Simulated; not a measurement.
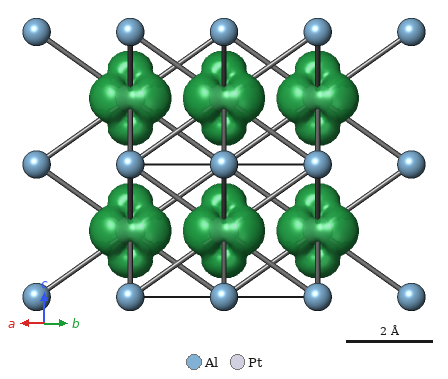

Figure. AlPt. Density of the Kohn–Sham states from −1.2 to 0.0 eV about the Fermi level (the filled states just under the Fermi level), scaled to one electron a cell: green surface at 0.06 1/Å³, in the conventional cell, repeated, seen along [110].

Space group Pm-3m. Spin-orbit coupling, left out here, splits and shifts the levels of such heavy elements, by tenths of an eV up to several eV. The cell comes from a database of computed structures, not from a measurement.

All numbers below come from DFT PBE, scalar-relativistic, plane waves, PAW.

The plotted fields are those of the smooth pseudo-waves, so they aren't physical inside the PAW spheres.

```
Al Pt
1.0
     3.09155    0.00000    0.00000
     0.00000    3.09155    0.00000
     0.00000    0.00000    3.09155
Al Pt
1 1
Direct
  0.00000 0.00000 0.00000
  0.50000 0.50000 0.50000
```

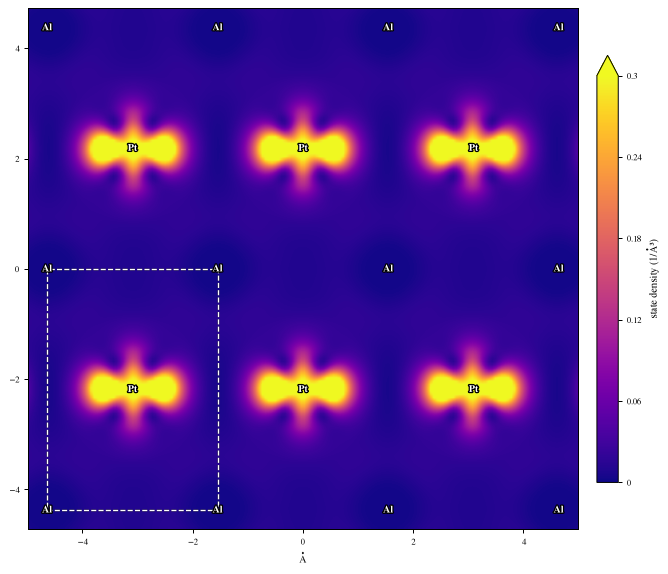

The same field as a map on the (101) plane of the conventional cell.

> Which atoms and orbitals make up these states?

Projected on a minimal set of atomic orbitals (Löwdin), they are Pt 5d (60 %) and Al 3p (25 %).
In space (atomic cells sized by Bader volumes) the density divides as Pt about 95 % and Al little. The two measures disagree here: the projection uses a minimal set of atomic orbitals, while the spatial cells share out diffuse density by volume.
It nearly vanishes midway along the shortest Pt–Pt contact.

Of two timed runs behind this (inputs of 2 atoms), the shorter took 1.9 s of wall time and the longer 11 s, on one thread of Arm Neoverse V2. Launch command: `dft run input.yaml --threads 1 --pin off --max-ram 2560MiB --backend cpu --events-out ev --progress --plain --runs-dir out`. The hosts were shared, so the times are rough. The program was a development build.
